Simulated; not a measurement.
## Electronic structure of In4Ga4As7 (cell with a defect) in real space

Input file:

```
crystal:
  lattice:
    - [0.0, 8.2882325158, 0.0]
    - [-8.2882325158, 0.0, 0.0]
    - [4.1441162579, -4.1441162579, 5.9039978349]
  atoms:
    - { symbol: In, position: [0.25, 0.25, 0.5] }
    - { symbol: In, position: [0.75, 0.25, 0.5] }
    - { symbol: In, position: [0.25, 0.75, 0.5] }
    - { symbol: In, position: [0.75, 0.75, 0.5] }
    - { symbol: Ga, position: [0.75, 0.75, 0.0] }
    - { symbol: Ga, position: [0.25, 0.75, 0.0] }
    - { symbol: Ga, position: [0.75, 0.25, 0.0] }
    - { symbol: Ga, position: [0.25, 0.25, 0.0] }
    - { symbol: As, position: [0.8848548534, 0.6348548534, 0.7697097067] }
    - { symbol: As, position: [0.3848548534, 0.1348548534, 0.7697097067] }
    - { symbol: As, position: [0.8848548534, 0.1348548534, 0.7697097067] }
    - { symbol: As, position: [0.375, 0.625, 0.0] }
    - { symbol: As, position: [0.8651451466, 0.6151451466, 0.2302902933] }
    - { symbol: As, position: [0.3651451466, 0.1151451466, 0.2302902933] }
    - { symbol: As, position: [0.8651451466, 0.1151451466, 0.2302902933] }
basis:
  ecutwfc: 420
kpoints:
  mp_grid: { grid: [4, 4, 4] }
hamiltonian:
  xc: pbesol
scf:
  occupations: { method: gaussian, width: 0.1 }
output:
  forces: true
  stress: true
  eigenvalues: true
  write_density: true
  write_potential: true
  elf: true
  volumetric_format: npy
relax:
  adjacent_minimum: "off"
  f_tol: 0.02
  max_steps: 60
  escape_saddle: false
```

Command:

```sh
dft run input.yaml --threads 4 --pin off --max-ram 9216MiB --backend cpu --events-out ev --progress --plain --runs-dir out
```

The fields are those of the relaxed geometry.

Computed pressure about −3 GPa in this cell; computed without spin polarisation.

Method: DFT PBEsol, scalar-relativistic, plane waves, PAW.

The density is the valence pseudo-density of a PAW calculation; it isn't the true density close to the nuclei.

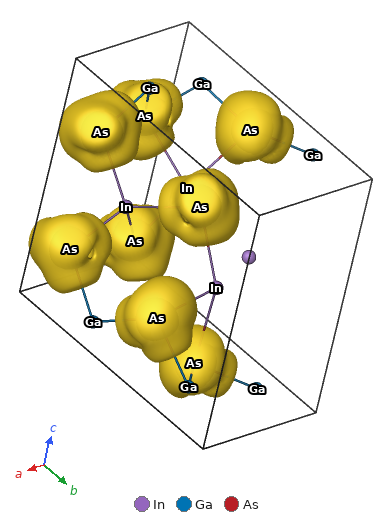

Figure 1. Isosurface of the ELF at 0.6 (yellow), seen slightly off an axis. Core shells and regions of very low density are left out. Sticks mark near contacts.

Identify the bonds, lone pairs and shells in this picture.

Answer. At this value the surface marks out seven regions on As in which the atom's valence shell and bonds are merged, counted in one cell of 15 atoms. Any copies at cell faces, edges or corners count once. Along the contacts the grid gives the following. Ga–As (2.46 Å): the ELF peaks at about 0.75 between the atoms. In–As (2.62 Å): the ELF peaks at about 0.75 between the atoms.

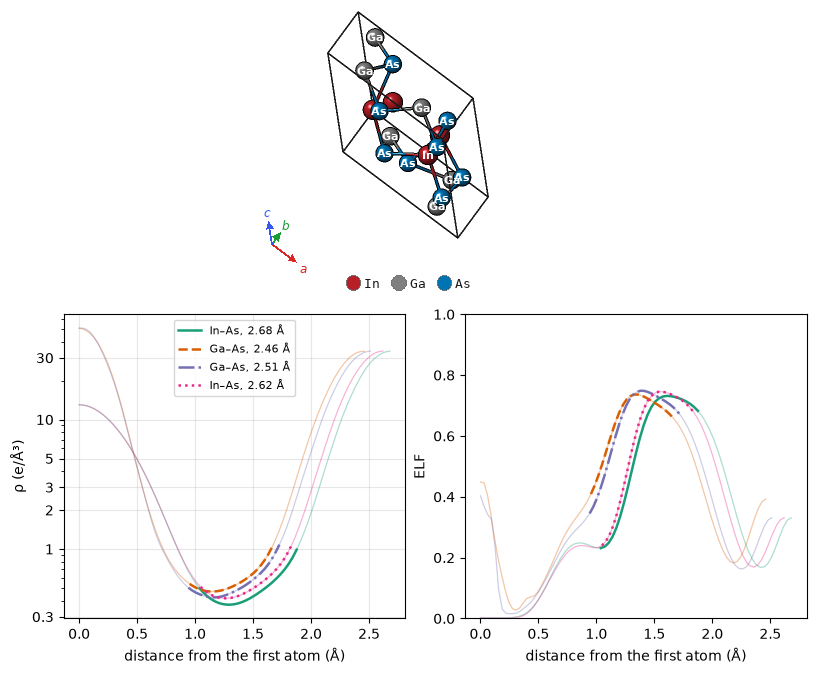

Figure 2. Valence charge density (pseudo) and ELF along straight lines between neighbouring atoms. Thin, pale parts lie inside the atomic spheres. The structure is drawn too.

Compare the contacts.

Answer. In–As (2.68 Å): ρ is about 0.37 e/Å³ halfway; the ELF is about 0.55 at the midpoint.
Ga–As (2.46 Å): the density is about 0.48 e/Å³ at the midpoint; the ELF peaks at about 0.75 between the atoms.
Ga–As (2.51 Å): the density is about 0.44 e/Å³ at the midpoint; the ELF peaks at about 0.75 between the atoms.
In–As (2.62 Å): ρ is about 0.42 e/Å³ halfway; the ELF peaks at about 0.75 between the atoms.

Does the calculation give a band gap?

Answer. It has no gap at the Fermi level at this level of theory.

Time and hardware: the PBEsol relaxation behind this (15 atoms in its input) took 8.3 min on 4 threads of Arm Neoverse V1, with a peak memory of 1.9 GiB. The host was shared, so the time is rough. The program was a development build.
